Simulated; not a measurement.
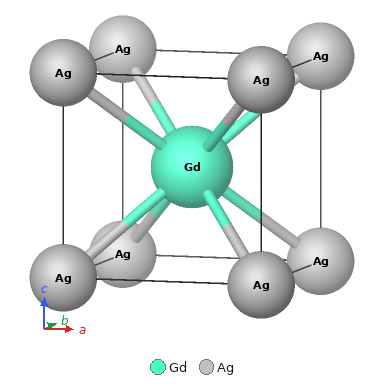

System: GdAg, space group Pm-3m (No. 221). The picture shows the conventional cell.

The given structure:
```
Gd Ag
1.0
     3.65300    0.00000    0.00000
     0.00000    3.65300    0.00000
     0.00000    0.00000    3.65300
Gd Ag
1 1
Direct
  0.50000 0.50000 0.50000
  0.00000 0.00000 0.00000
```

Method: all-electron LAPW DFT, collinear spins; energies at scaled volumes of the given cell, shape and fractions fixed, counted from the fit's minimum, third-order Birch-Murnaghan fit. Level: r2SCAN, collinear spin.

- k mesh: 7×7×7
- occupations: Fermi–Dirac
- smearing width: 0.05 eV
- potentials: all electron LAPW, scalar relativistic
- program settings: basis error eV/atom 0.001

Predict the energy and pressure against volume. The volume takes the values 22.91, 23.40, 23.89, 24.37, 24.86, 25.35, 25.84 Å³/atom.

A third-order Birch–Murnaghan fit gives V0 = 24.38 Å³/atom, B0 = 67.7 GPa and B′ = 4.4. The energy is 20.95 meV/atom at volume 22.91 Å³/atom and 16.53 meV/atom at 25.84 Å³/atom; the lowest computed point is at volume 24.37 Å³/atom (−0.01 meV/atom). The pressure falls from 4.83 GPa at volume 22.91 Å³/atom to −3.45 GPa at 25.84 Å³/atom, and changes sign near 24.38 Å³/atom.

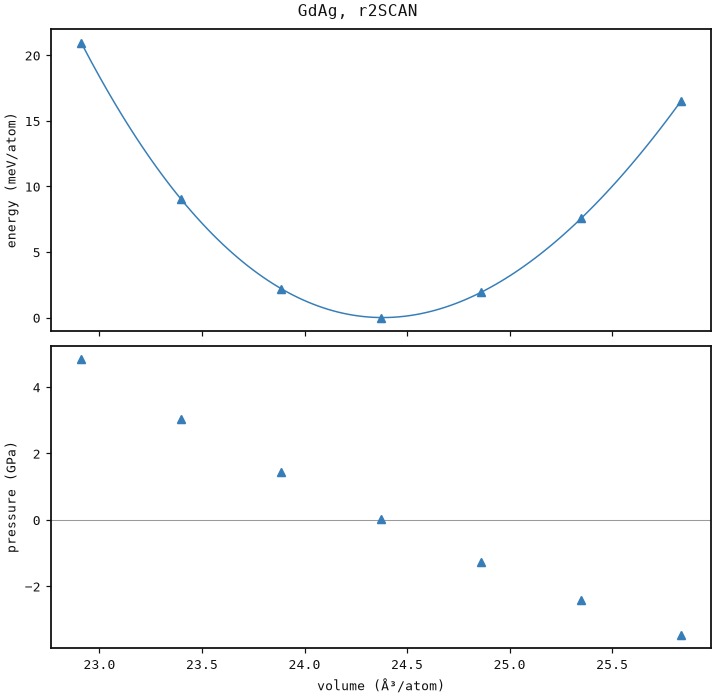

Timing: the r2SCAN equation of state behind this (2 atoms in its input) took 3.1 min of wall time on 2 threads of Intel Xeon Platinum 8259CL (Skylake/Cascade Lake). The host was shared, and the program was a development build.
